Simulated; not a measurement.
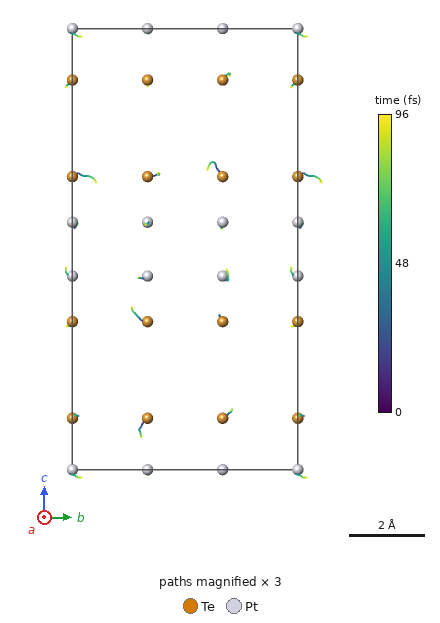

Molecular dynamics of a 21-atom cell of Te$_{4}$Pt$_{3}$ (set up in R-3m), 96 fs long. It starts from the last geometry of an earlier run, with fresh velocities. Lines trace each atom's path, coloured by time; spheres stand at the starting positions. The excursions are magnified 3 times. Seen along the a axis in the reduced simulation cell.

These are results of DFT PBEsol, scalar-relativistic, plane waves, PAW, not measurements. Settings: plane-wave cutoff 420 eV; k-point mesh 4 × 4 × 2; Fermi-Dirac smearing 0.05 eV; volume 1.03 times that of the reference crystal; Langevin thermostat (NVT); set temperature 300 K; time step 3 fs; friction 0.02 per fs.

Input
```yaml
crystal:
  lattice:
    - [0.0, -6.9890315617, 0.0]
    - [6.0526788803, -3.4945157809, 0.0]
    - [0.0, -2.3296771872, 11.8444849862]
  atoms:
    - { symbol: Te, position: [0.2214601926, 0.6666666667, 0.3356194223] }
    - { symbol: Te, position: [0.8881268592, 0.3333333333, 0.3356194223] }
    - { symbol: Te, position: [0.5547935259, 1.0, 0.3356194223] }
    - { symbol: Te, position: [0.1118731408, 0.6666666667, 0.6643805777] }
    - { symbol: Te, position: [0.7785398074, 0.3333333333, 0.6643805777] }
    - { symbol: Te, position: [0.4452064741, 1.0, 0.6643805777] }
    - { symbol: Te, position: [0.3721911395, 0.6666666667, 0.8834265814] }
    - { symbol: Te, position: [0.0388578062, 0.3333333333, 0.8834265814] }
    - { symbol: Te, position: [0.7055244729, 1.0, 0.8834265814] }
    - { symbol: Te, position: [0.9611421938, 0.6666666667, 0.1165734186] }
    - { symbol: Te, position: [0.6278088605, 0.3333333333, 0.1165734186] }
    - { symbol: Te, position: [0.2944755271, 1.0, 0.1165734186] }
    - { symbol: Pt, position: [0.6666666667, 0.6666666667, 0.0] }
    - { symbol: Pt, position: [0.3333333333, 0.3333333333, 0.0] }
    - { symbol: Pt, position: [0.0, 0.0, 0.0] }
    - { symbol: Pt, position: [0.5203514071, 0.6666666667, 0.4389457787] }
    - { symbol: Pt, position: [0.1870180738, 0.3333333333, 0.4389457787] }
    - { symbol: Pt, position: [0.8536847404, 0.0, 0.4389457787] }
    - { symbol: Pt, position: [0.8129819262, 0.6666666667, 0.5610542213] }
    - { symbol: Pt, position: [0.4796485929, 0.3333333333, 0.5610542213] }
    - { symbol: Pt, position: [0.1463152596, 1.0, 0.5610542213] }
basis:
  ecutwfc: 420
kpoints:
  mp_grid: { grid: [4, 4, 2], shift: [0.5, 0.5, 0.5] }
hamiltonian:
  xc: pbesol
scf:
  occupations: { method: fermi_dirac, width: 0.05 }
  lower_state_search: "off"
  convergence: { dr2_threshold: 1.0e-07 }
output:
  forces: true
  stress: true
md:
  timestep: 3.0
  n_steps: 32
  ensemble: nvt_langevin
  temperature: 300.0
  initial_velocities: maxwell_boltzmann
  seed: 38168
  friction: 0.02
```

Run as
```bash
dft run input.yaml --threads 4 --pin off --max-ram 9216MiB --backend cpu --events-out ev --progress --plain --runs-dir out
```

### What do the traces tell about the motion?

In the second half of the run the atoms are, in the root-mean-square, this far from where they began (common drift taken out): Te 0.12 Å, Pt 0.08 Å. The run lasts only 96 fs, too short to tell vibration from diffusion. Over the second half the temperature averages 247 K (spread ±27 K). The potential energy is still drifting at the end, so the run hasn't reached equilibrium. The potential energy in the second half lies on average 35.1 meV per atom above the first frame. The mean pressure there is −2.4 GPa.

The run took 27 min on 4 threads of Arm Neoverse V1 (shared host), peak memory 3.5 GiB.
